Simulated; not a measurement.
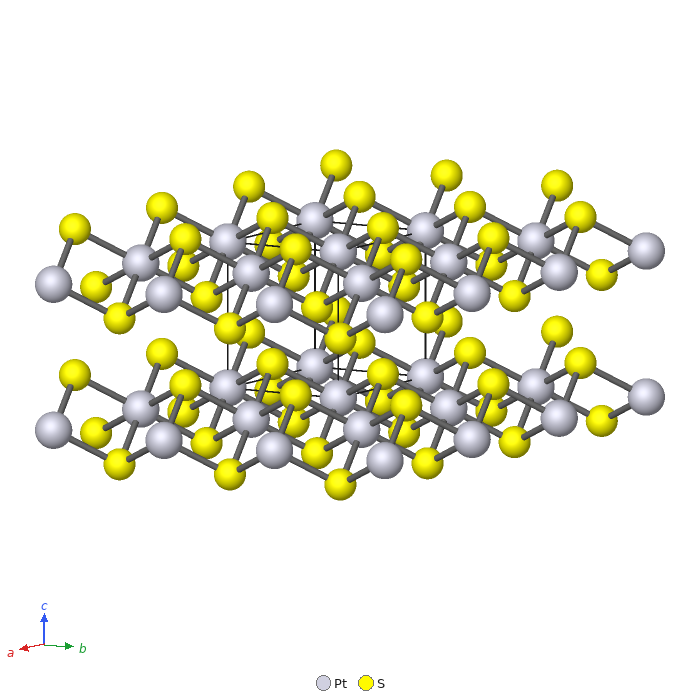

The compound is PtS₂ (space group P-3m1, No. 164), taken as the end point of a relaxation with DFT PBE+D3(BJ), scalar-relativistic, plane waves, PAW.

Bonds are taken as Pt–S below 2.7 Å. Atoms with one bond or none are removed and atoms with two bonds are replaced by edges, until no such atom is left.

**What kind of net remains, and which atoms are its nodes?**

A binodal (3,6)-connected, two-periodic (layers) net: S is a 3-connected node; Pt is a 6-connected node, in the ratio 2:1.

**Name the underlying net.**

It is the kgd net, known from the layers of CdI2 (1T type).

**How do the layers lie?**

The layers lie parallel to (001).

**Give the first ten terms of the coordination sequence (nodes one, two, three … edges away).**

S: 3, 12, 9, 24, 15, 36, 21, 48, 27, 60; Pt: 6, 6, 18, 12, 30, 18, 42, 24, 54, 30.

**Give the point symbol of each node (shortest cycle at each angle).**

S: 4³; Pt: 4⁶·6⁶·8³.

The PBE+D3(BJ) cell relaxation behind this (3 atoms in its input) took 33 s of wall time on one thread of Arm Neoverse V1, with a peak memory of 0.36 GiB. The host was shared, and the program was a development build.
